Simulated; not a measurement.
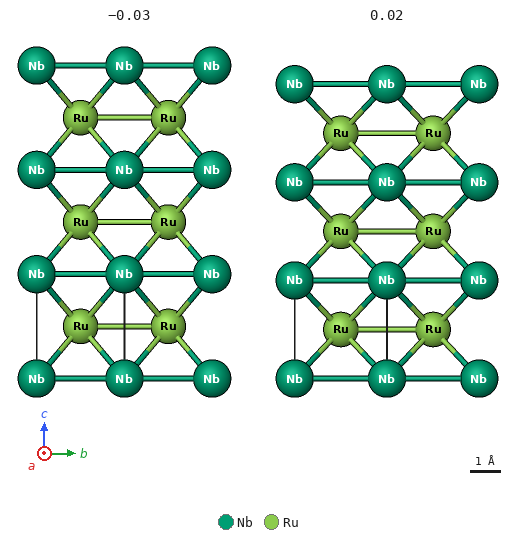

A crystal of NbRu (set up in P4/mmm), under biaxial strain in the a–b plane (c relaxed, atoms fixed by symmetry), with energies (extrapolated to zero smearing) counted from the relaxed crystal, which is the row at zero. The picture shows the first and the last member. Style: ball-and-stick. Shown: the cell of the calculation, repeated 1 × 2 × 3 with one cell outlined, along the a axis.

Computed with an electronic-structure code: DFT r2SCAN, scalar-relativistic, plane waves, PAW. Set-up: plane-wave cutoff 500 eV; k-point mesh 14 × 14 × 12; occupations gaussian; smearing width 0.1 eV; no spin polarisation; force threshold 0.008 eV/Å.

```json
{"strain": "−0.03", "energy (meV/atom)": "31.64", "a (Å)": "2.957", "c (Å)": "3.517"}
{"strain": "−0.02", "energy (meV/atom)": "14.26", "a (Å)": "2.987", "c (Å)": "3.473"}
{"strain": "−0.01", "energy (meV/atom)": "3.42", "a (Å)": "3.018", "c (Å)": "3.433"}
{"strain": "0.0", "energy (meV/atom)": "0.00", "a (Å)": "3.048", "c (Å)": "3.397"}
{"strain": "0.01", "energy (meV/atom)": "?", "a (Å)": "?", "c (Å)": "?"}
{"strain": "0.02", "energy (meV/atom)": "12.08", "a (Å)": "3.109", "c (Å)": "3.307"}
```

Question: One row is withheld. What does the calculation give there?

Answer: A parabola through three neighbouring rows (−0.01, 0.0, 0.02) gives, with Lagrange weights, (−0.3333)(3.42) + (1.0000)(0.00) + (0.3333)(12.08) = 2.89 meV/atom. The calculation gives 3.61 meV/atom (a = 3.078 Å, c = 3.358 Å). The estimate is 0.72 meV/atom too low. From the first member to the last: Nb–Nb 2.957 → 3.109 Å, Ru–Ru 2.957 → 3.109 Å, Nb–Ru 2.732 → 2.751 Å.

The whole series:

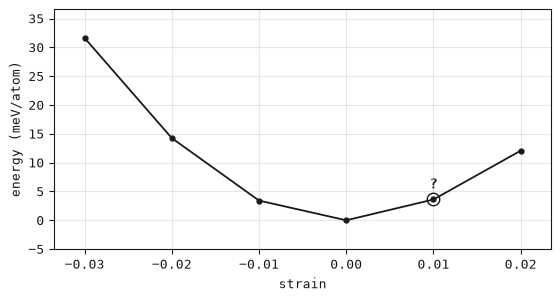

Wall-clock times with 2 atoms in the input, where recorded: r2SCAN single point, 31 s; r2SCAN cell relaxation (5 runs), 2.5 to 3.7 min each. They ran on one thread (processor not recorded). This isn't a like-for-like benchmark. The program was a development build.
